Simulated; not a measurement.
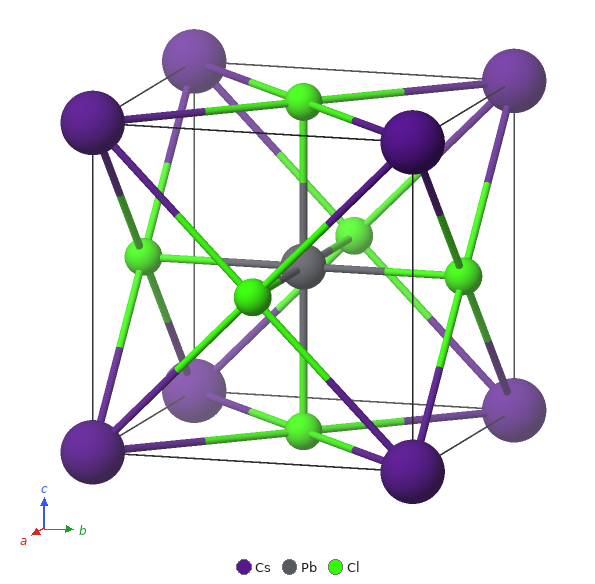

A ball-and-stick rendering, viewed slightly off an axis. The edges of the conventional unit cell are marked.

**Which compound is drawn?**

CsPbCl$_{3}$. The cell holds 1 Cs, 1 Pb, 3 Cl, counting shared atoms by their share.

**Give the space group.**

Pm-3m (No. 221), with Cs on 1a, Pb on 1b and Cl on 3c.

**Which prototype does it follow?**

Cubic perovskite.

**How do the bonded atoms link up through the crystal?**

The bonds build a three-dimensional framework.

The model was built from a structure listed in the Materials Project. Earlier steps of the study may have refined or changed the cell and positions. The program was used for an electronic-structure calculation on it.

The PBE phonon run behind this took 26 s of wall time on 8 threads of Arm Neoverse V1, with a peak memory of 1.2 GiB. The host was shared, so the time is rough. The program was a development build.
